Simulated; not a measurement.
**Single-point calculation, with input and output: Be₈CO₈ (part 1 of 4)**

System: Be₈CO₈ (slab, 17 atoms in the cell).
Method: DFT, PBEsol, plane waves, PAW, spin-polarised.

The structure derives from an entry of the Crystallography Open Database. Some settings of this run were made unusual or wrong on purpose.

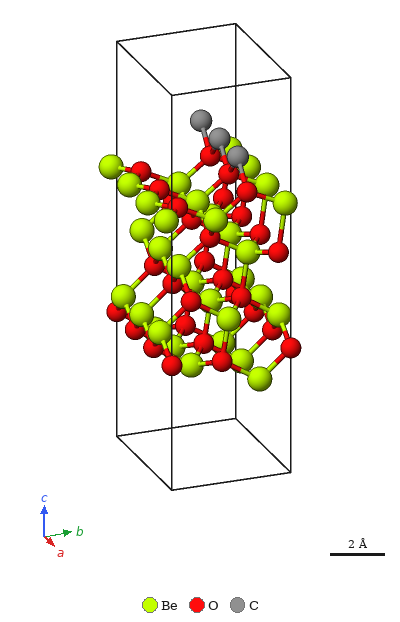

The structure as given in the input (ball-and-stick view of the 3 × 1 repeat of the cell, with the vacuum cut short, seen slightly off an axis).

**Input**
```yaml
crystal:
  lattice:
    - [2.6928424585, 0.0, 0.0]
    - [-1.3464212292, 4.9558541076, 0.0]
    - [0.0, 0.0, 26.2934193069]
  atoms:
    - { symbol: Be, position: [0.8790980846, 0.7581961691, 0.3232748051] }
    - { symbol: Be, position: [0.1475509954, 0.2951019908, 0.3363182021] }
    - { symbol: O, position: [0.7320549412, 0.4641098823, 0.3528359892] }
    - { symbol: O, position: [0.0005078521, 0.0010157041, 0.3658793863] }
    - { symbol: Be, position: [0.4898155498, 0.9796310995, 0.4015351879] }
    - { symbol: Be, position: [0.7582684606, 0.5165369213, 0.414578585] }
    - { symbol: O, position: [0.3427724064, 0.6855448127, 0.431096372] }
    - { symbol: O, position: [0.6112253173, 0.2224506345, 0.4441397692] }
    - { symbol: Be, position: [0.0989351118, 0.1978907242, 0.4828190608] }
    - { symbol: Be, position: [0.3687140784, 0.7374243297, 0.4971437082] }
    - { symbol: O, position: [0.9519583563, 0.903905307, 0.5077762169] }
    - { symbol: O, position: [0.2211375607, 0.4422689271, 0.5226879335] }
    - { symbol: Be, position: [0.7067370881, 0.4134751373, 0.5616937603] }
    - { symbol: Be, position: [0.9784747128, 0.9568663434, 0.5796945199] }
    - { symbol: O, position: [0.55891359, 0.1177552399, 0.5837769518] }
    - { symbol: O, position: [0.8293097617, 0.658682155, 0.5999587193] }
    - { symbol: C, position: [1.3293097617, 0.658682155, 0.6386165482], spin: 2.0 }
basis:
  ecutwfc: 420
kpoints:
  mp_grid: { grid: [10, 6, 1] }
hamiltonian:
  xc: pbesol
scf:
  occupations: { method: gaussian, width: 0.05 }
  convergence: { dr2_threshold: 1.0e-20 }
  max_iter: 60
output:
  forces: true
  eigenvalues: true
magnetization:
  spin_polarized: true
efield:
  axis: 3
  dipole_correction: true
  ramp_width: 0.04
```

Machine: 4 threads of Arm Neoverse V2, 24 GiB of memory available, shared host.

Launched with:
```bash
dft run input.yaml --threads 4 --pin off --max-ram 10240MiB --backend cpu --events-out ev --progress --plain --runs-dir out
```

**The program's output**
```
Engine: dft, aarch64-unknown-linux-gnu
Pseudopotentials: kind: paw
Pseudopotential: Be, paw, valence charge 2, recommended cutoff 420 eV (normal), Be.paw
Pseudopotential: O, paw, valence charge 6, recommended cutoff 420 eV (normal), O.paw
Pseudopotential: C, paw, valence charge 4, recommended cutoff 420 eV (normal), C.paw
Functional definition: PBEsol
  exchange = pbesol_x
  correlation = pbesol_c
Crystal: 17 atoms, lattice volume = 350.894 Å³
Basis set: ecut = 420 eV, 6911 PW (Γ), exchange–correlation on 36×72×360 points (8 copies of the dense FFT grid, shifted against one another)
Bands: 52, of which v1, the nominal top of the filled ones, is band 34 counted from 1 (33 counted from 0)
Symmetry: 1 space group operations
k-points: 32 of 60 (time reversal used)
Non-local potential: Be, projectors of the file, l = 0: 2, l = 1: 2, l = 2: 1
Non-local potential: O, projectors of the file, l = 0: 2, l = 1: 2, l = 2: 1
Non-local potential: C, projectors of the file, l = 0: 2, l = 1: 2, l = 2: 1
PAW form: soft (Blöchl's): semilocal exchange-correlation on the pseudo side does not see the compensation charge
PAW frozen core: Be, regenerated for the run's functional, and the local potential with it (the file was generated under x = pbe(κ = 0.804, μ = 0.2195149727645171), c = pbe(β = 0.06672455060314922))
PAW frozen core: O, regenerated for the run's functional, and the local potential with it (the file was generated under x = pbe(κ = 0.804, μ = 0.2195149727645171), c = pbe(β = 0.06672455060314922))
PAW frozen core: C, regenerated for the run's functional, and the local potential with it (the file was generated under x = pbe(κ = 0.804, μ = 0.2195149727645171), c = pbe(β = 0.06672455060314922))
PAW one-centre angular grid: Be, 110 points (default); XC on 64 Gauss nodes
PAW one-centre angular grid: O, 110 points (default); XC on 64 Gauss nodes
PAW one-centre angular grid: C, 110 points (default); XC on 64 Gauss nodes
Initial density: superposition of atomic densities (neutral atoms: chi_scale 0, normalization atom)
Starting moments: Σ|m| = 2 μB on 1 of 17 sites
Initial wavefunctions: pseudopotential atomic-orbital guess
Functional: x = pbesol(κ = 0.804, μ = 0.12345679012345678), c = pbesol(β = 0.046)
```

The run behind this (17 atoms in its input) took 2.3 min of wall time on 4 threads of Arm Neoverse V2. The machine was shared, so the time is rough. The program was a development build.
